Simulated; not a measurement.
**Te$_{2}$Au: densities and their changes**

Space group P-3m1; the calculation finds a residual pressure of about 10 GPa at this fixed cell.

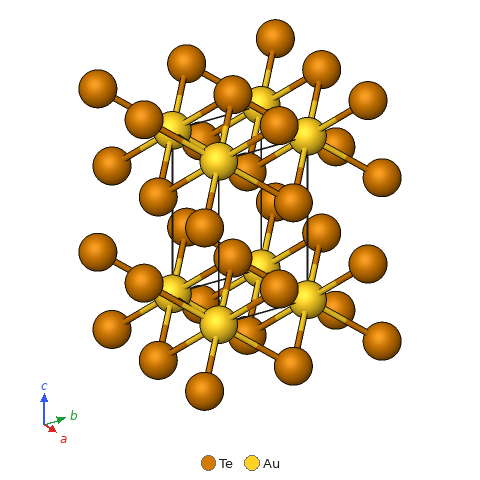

The conventional cell.

```
CELL_PARAMETERS angstrom
4.07800 0.00000 0.00000
-2.03900 3.53165 0.00000
0.00000 0.00000 5.00000
ATOMIC_POSITIONS crystal
Te 0.66667 0.33333 0.29320
Te 0.33333 0.66667 0.70680
Au 0.00000 0.00000 0.00000
```

Theory: DFT PBE, scalar-relativistic, plane waves, PAW.

Core electrons are frozen (PAW), so the maps are meaningful between the atoms, not at the nuclei.

Part 1: Bonding charge

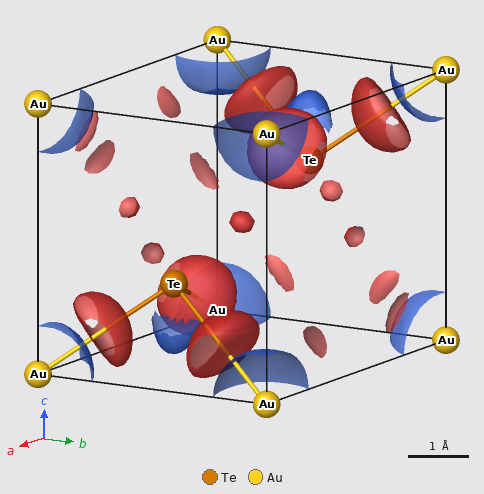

*Deformation density (self-consistent density less superposed neutral spherical atoms): red surfaces at +0.03 and blue ones at −0.03 e/Å³, in the conventional cell seen at an oblique angle (the regions close to the nuclei are left out). Cores are masked to 0.9 Å (Te) and 0.9 Å (Au).*

Question: What does the deformation density say about the bonding?

Answer: Au–Te (2.77 Å): Δρ is +0.07 e/Å³ at the midpoint.
- Te–Te (3.13 Å): Δρ is +0.03 e/Å³ at the midpoint.
- Over the whole cell, outside the masked cores, the largest gain, 0.07 e/Å³, lies 1.3 Å from a tellurium nucleus and 1.5 Å from a gold one, and the largest loss lies at the edge of the masked core of Au.
- In all about 0.18 e an atom is rearranged against the free atoms.
- Bader charges: Te +0.18 and Au −0.36 e.

Part 2: Change of volume

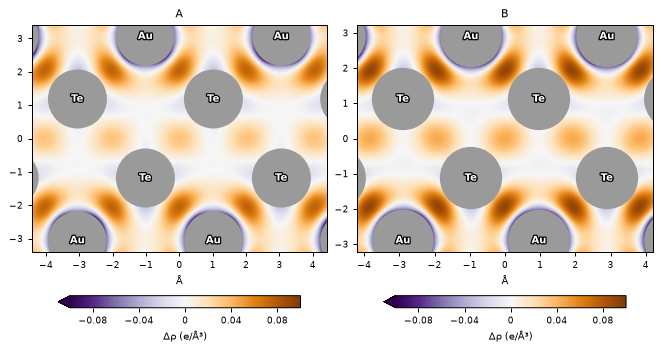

Te$_{2}$Au: deformation density on the (011̄) plane of the conventional cell at two volumes, with the same fractional coordinates and one colour scale. Grey discs cover the cores.

Question: Which panel is the larger cell, by how much, and what changes?

Answer: A is the larger cell: B has 85 % of the volume of A.
From A to B, Au–Te goes from 2.77 to 2.63 Å, and Δρ at its midpoint from +0.07 to +0.09 e/Å³.
From A to B, Te–Te goes from 3.13 to 2.97 Å, and Δρ at its midpoint from +0.03 to +0.04 e/Å³.
The pressure is 10 GPa in A and 37 GPa in B.
Bader charges in A: Te +0.18 and Au −0.36 e; in B: Te +0.24 and Au −0.49 e.
The rearranged charge is 0.18 e an atom in A and 0.19 e in B.
The scaled cell isn't relaxed: forces reach 1.1 eV/Å.

Part 3: Moving an atom

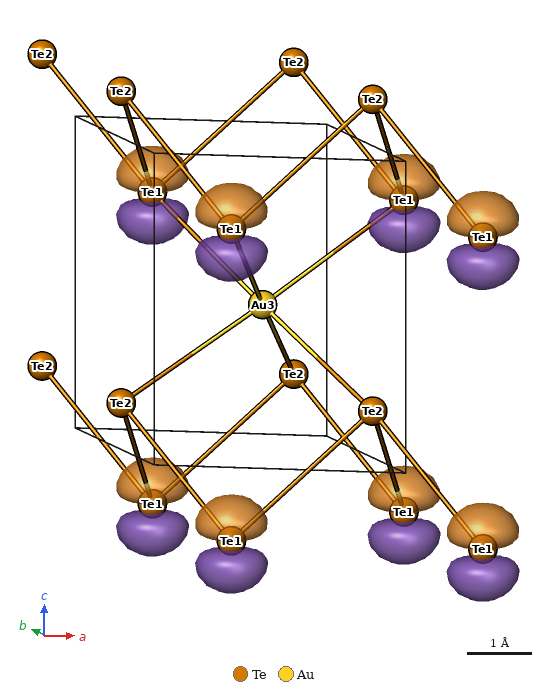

Te$_{2}$Au: one atom of the 3-atom cell (and its periodic copies) was moved a little. Density after less density before, orange at +0.8 and purple at −0.8 e/Å³, seen slightly off an axis; cell a = 4.08 Å, b = 4.08 Å, c = 5.00 Å, α = 90.00°, β = 90.00°, γ = 120.00°. The lobes lie largely inside the PAW sphere, where the density is a smoothed one.

Question: Which atom moved, and which way?

Answer: Te1 moved towards the orange lobe, upwards in the picture. In the run the shift was 0.10 Å along [0 0 1] in the axes of the cell drawn.

Question: What restoring force does the calculation give for this move?

Answer: The force on it changes by 0.82 eV/Å along the move, against it: a stiffness of about 8.2 eV/Å² for this sublattice shift.

Part 4: Putting it together

The two pressures give a mean stiffness −ΔP/Δln V of about 171 GPa over this range, with the atoms held at their fractional positions.

Run times: 19 s (base cell), 21 s (scaled cell) and 18 s (moved atom), on 1 thread of Intel(R) Xeon(R) 6975P-C (Granite Rapids), with other jobs on the host.
